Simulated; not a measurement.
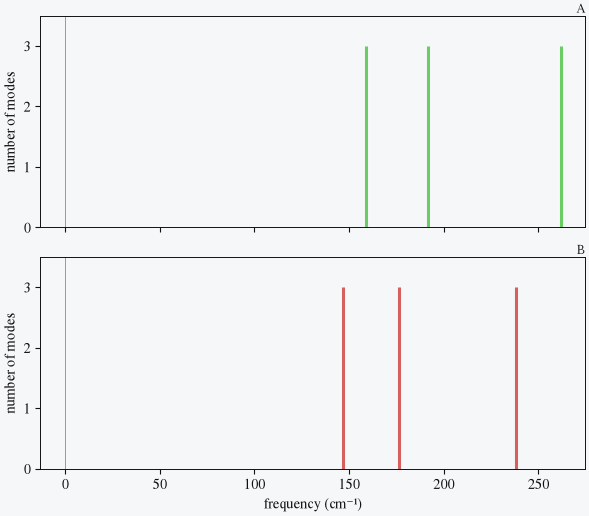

The figure compares two calculations of the zone-centre optical phonon frequencies (the three acoustic modes are left out). The first is for Cu₃Pd, space group Pm-3m (No. 221).

Cell as given: a = 3.630 Å, b = 3.630 Å, c = 3.630 Å, α = 90.00°, β = 90.00°, γ = 90.00°; 4 atoms.

How it was computed, with an electronic-structure code: harmonic phonon frequencies at the zone centre with atoms at rest in the given cell, without the long-range term of polar modes, the three translations left out, imaginary frequencies are negative; plane waves with PAW datasets, Γ-centred k mesh. Level: PBEsol, no spin polarisation.

```
                            setting            value
                        wave cutoff           420 eV
                             k mesh         12×12×12
                        occupations      Fermi–Dirac
                     smearing width          0.15 eV
volume relative to the relaxed cell             0.98
                      phonon method  linear response
```

In the second, the cell is expanded by 4.1 % in volume, to 12.45 Å³/atom.

Question: Which of A and B is the second calculation, and what did the change do?

Answer: B. The highest mode falls from 261.7 to 238.2 cm⁻¹ (−9.0 %) and the lowest optical mode falls from 158.7 to 146.5 cm⁻¹ (−7.7 %). The shift of the highest mode amounts to a Grüneisen parameter of 2.35.

For both, limits of the calculation: metal sensitive to the k mesh.

Timing: of two timed runs behind this (PBEsol phonon), the shorter took 14 min of wall time and the longer 20 min, on one thread of Arm Neoverse V1. Launch command: `dft run input.yaml --threads 1 --pin off --max-ram 3072MiB --backend cpu --events-out ev --progress --plain --runs-dir out`. The hosts were shared with other jobs. The program was a development build.
